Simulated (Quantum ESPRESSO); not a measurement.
## A series of single points on TiNi

System: TiNi (P4/mmm, 2 atoms in the cell).
Method: Kohn-Sham DFT of a periodic cell, PBEsol, GBRV 1.5 PBEsol, spin-polarised (Quantum ESPRESSO 7.5).

The 7 runs differ only in the geometry, by an even scaling of the cell at fixed fractional positions. The structure derives from a Materials Project entry.

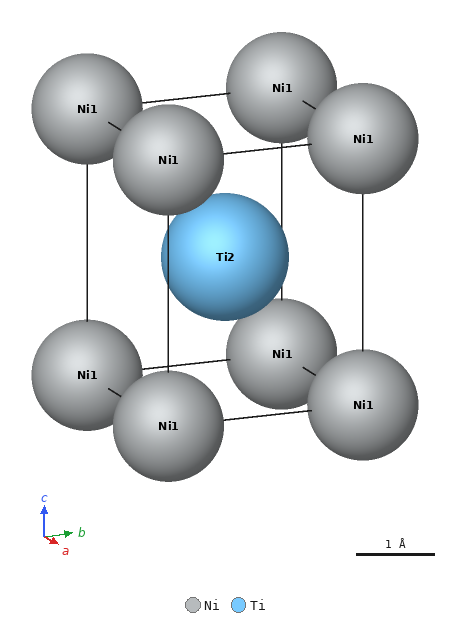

Figure 1. The structure of run 4 (spheres-only view of the cell of the calculation, seen slightly off an axis; atoms are numbered from 1 in the order of the input). An atom can appear more than once, as a periodic image.

## Input of run 4
```
&CONTROL
  calculation = 'scf'
  prefix = 'pwscf'
  outdir = './tmp'
  pseudo_dir = './pseudo'
  tprnfor = .true.
  tstress = .true.
  disk_io = 'low'
/
&SYSTEM
  ibrav = 0
  celldm(1) = 8
  nat = 2
  ntyp = 2
  ecutwfc = 45
  ecutrho = 360
  nbnd = 25
  occupations = 'smearing'
  smearing = 'fd'
  degauss = 0.00367493
  nspin = 2
  starting_magnetization(1) = 0.0556
  starting_magnetization(2) = 0.0833
/
&ELECTRONS
  conv_thr = 4d-10
  electron_maxstep = 120
  mixing_beta = 0.3
/
ATOMIC_SPECIES
Ni    58.6934 ni_pbesol_v1.4.uspp.F.UPF
Ti    47.8670 ti_pbesol_v1.4.uspp.F.UPF
CELL_PARAMETERS alat
  0.6462398001162   0.0000000000000   0.0000000000000
  0.0000000000000   0.6462398001162   0.0000000000000
  0.0000000000000   0.0000000000000   0.8459855049995
ATOMIC_POSITIONS crystal
Ni     0.0000000000    0.0000000000    0.0000000000
Ti     0.5000000000    0.5000000000    0.5000000000
K_POINTS automatic
10 10 8 0 0 0
```

## File pp_density.in of run 4
```
&INPUTPP
  prefix = 'pwscf'
  outdir = './tmp'
  filplot = 'density.dat'
  plot_num = 0
/
&PLOT
  nfile = 1
  filepp(1) = 'density.dat'
  iflag = 3
  output_format = 6
  fileout = 'density.cube'
/
```

## File pp_potential.in of run 4
```
&INPUTPP
  prefix = 'pwscf'
  outdir = './tmp'
  filplot = 'potential.dat'
  plot_num = 11
/
&PLOT
  nfile = 1
  filepp(1) = 'potential.dat'
  iflag = 3
  output_format = 6
  fileout = 'potential.cube'
/
```

## File pp_spin.in of run 4
```
&INPUTPP
  prefix = 'pwscf'
  outdir = './tmp'
  filplot = 'spin.dat'
  plot_num = 6
/
&PLOT
  nfile = 1
  filepp(1) = 'spin.dat'
  iflag = 3
  output_format = 6
  fileout = 'spin.cube'
/
```

Command:
```bash
OMP_NUM_THREADS=1 mpirun -n 2 pw.x -nk 2 -in pw.in > pw.out
OMP_NUM_THREADS=1 mpirun -n 1 pp.x -in pp_density.in > pp_density.out
OMP_NUM_THREADS=1 mpirun -n 1 pp.x -in pp_potential.in > pp_potential.out
OMP_NUM_THREADS=1 mpirun -n 1 pp.x -in pp_spin.in > pp_spin.out
```

Lattice vectors (Å) and fractional positions of run 4:
```
   2.735803    0.000000    0.000000
   0.000000    2.735803    0.000000
   0.000000    0.000000    3.581410
Ni  0.000000  0.000000  0.000000
Ti  0.500000  0.500000  0.500000
```

Run 2 has the same physical settings and fractional positions; its lattice vectors (Å) are:
```
   2.698828    0.000000    0.000000
   0.000000    2.698828    0.000000
   0.000000    0.000000    3.533007
```

## Results, with one run withheld

```csv
run,volume per atom (Å³),"free energy per atom, from the lowest run given (meV)",pressure (GPa)
1,12.599,1.37,4.03
2,12.867,?,?
3,13.135,0.00,−3.26
4,13.403,7.83,−6.33
5,13.671,20.54,−9.11
6,13.939,37.66,−11.59
7,14.207,58.71,−13.81
```

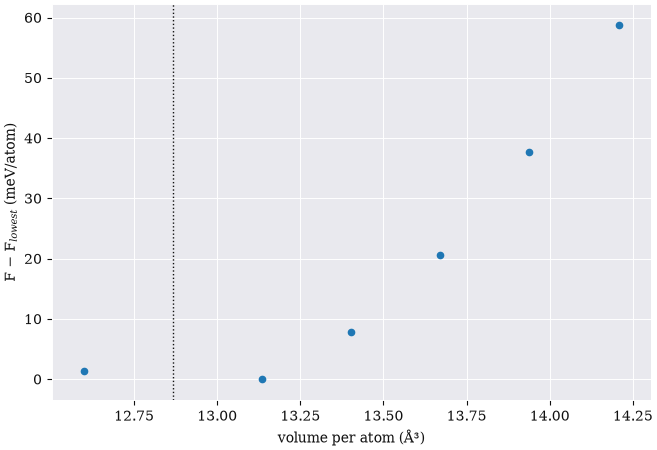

Figure 2. Free energy per atom of the runs given; the dotted line marks run 2.

Fit the runs given and predict run 2.

A cubic polynomial in V^(−2/3) (the Birch–Murnaghan form), fitted to the 6 runs given, misses them by at most 0.01 meV per atom. With x = V^(−2/3) − 0.17660 Å⁻², it reads F = 10.763 − 4974.1 x + 4.6856e+05 x² + 3.4264e+05 x³ (meV per atom). At run 2 it gives −2.36 meV per atom, and the run itself gives −2.36. The slope of the fit gives a pressure −dF/dV of 0.34 GPa there, and the run prints 0.19 GPa. The two needn't agree exactly: the fit is approximate, and the printed stress carries an error of its own. The fit has its minimum at 12.892 Å³ per atom, where V d²F/dV² gives 173 GPa. Cell shape and fractional positions are held, so this is the stiffness under even scaling; the relaxed bulk modulus wasn't computed.

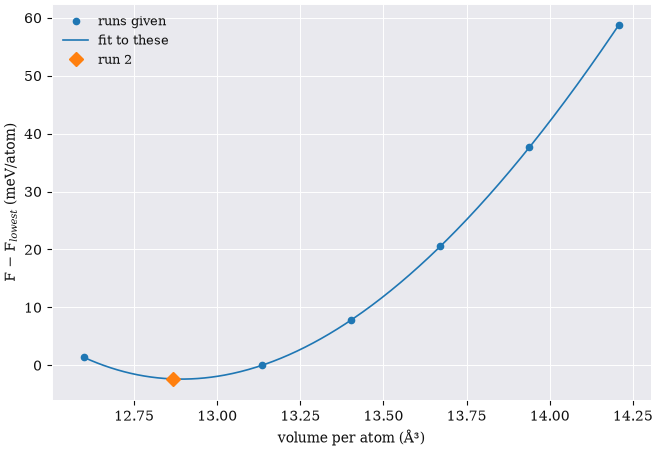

Figure 3. The fit and the withheld run.

## Some lines of the output (run 2)
```
[...]
     total energy              =    -462.28411063 Ry
     total energy              =    -462.28411536 Ry
     total energy              =    -462.28412866 Ry
     total energy              =    -462.28413239 Ry
     total energy              =    -462.28413192 Ry
     total energy              =    -462.28413724 Ry
     total energy              =    -462.28413877 Ry
     total energy              =    -462.28413932 Ry
     total energy              =    -462.28413931 Ry
     the Fermi energy is    16.6928 ev
!    total energy              =    -462.28413933 Ry
     The total energy is F=E-TS. E is the sum of the following terms:
     Computing stress (Cartesian axis) and pressure
          total   stress  (Ry/bohr**3)                   (kbar)     P=        1.93
```

Notes on the run: negative rho.

Cost: 7 timed runs behind this (PBEsol single point; inputs of 2 atoms) took 71 to 98 s of wall time each (median 87 s), on 2 MPI ranks of AMD EPYC 7R43 (Zen 3). The hosts were shared with other jobs.
